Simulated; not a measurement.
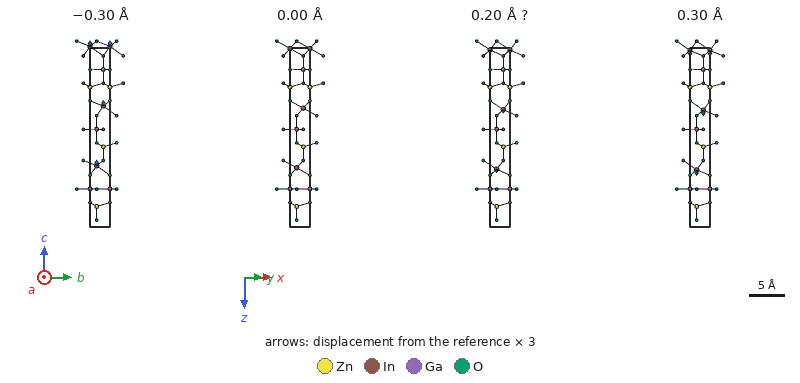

Crystalline ZnInGaO4 (R3m): the In atom (one in each cell of 7 atoms) is moved along Cartesian [0 0 1], all else fixed. A ball-and-stick model of the conventional cell (3 times the calculation's cell), seen along the a axis. Blue arrows: displacements from the reference. Lengths and directions refer to the drawn axes.

Method: DFT PBE, scalar-relativistic, plane waves, PAW. (plane-wave cutoff 420 eV; k-point mesh 12 × 12 × 12; occupations gaussian; smearing width 0.05 eV; no spin polarisation). Energies (free energies at the smearing named) are counted from the cell as listed in its source, which wasn't relaxed.

```csv
displacement (Å),energy change (meV/cell)
−0.30,707
−0.20,324
−0.10,84
0.00,0
0.05,18
0.10,75
0.15,173
0.20,?
0.25,482
0.30,692
```

One row is withheld. What is its energy?

Answer. A straight line between the two neighbours gives 328 meV/cell. A cubic through the four nearest rows (0.10, 0.15, 0.25, 0.30) gives, with Lagrange weights, (−0.1667)(75) + (0.6667)(173) + (0.6667)(482) + (−0.1667)(692) = 309 meV/cell. The calculation gives 309 meV/cell, so the cubic is right to the digits shown and the straight line 19 meV/cell too high, as the curve bends upwards here.

The whole profile:

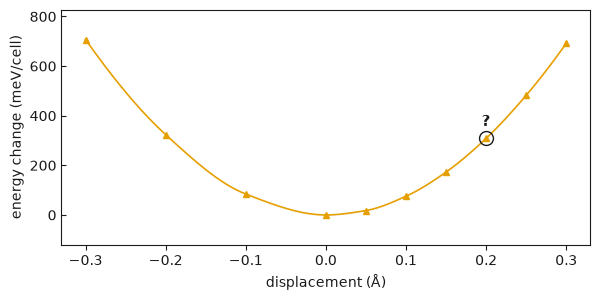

Time and hardware: 10 of the runs behind this (PBE single point; inputs of 7 atoms) took 13 to 50 s of wall time each (median 15 s), on 2 threads of Intel Xeon 6975P-C (Granite Rapids) or Intel Xeon at 2.5 GHz (Skylake/Cascade Lake). Launch command: `dft run input.yaml --threads 2 --pin off --max-ram 5120MiB --backend cpu --events-out ev --progress --plain --runs-dir out`. The hosts were shared, and the program was a development build.
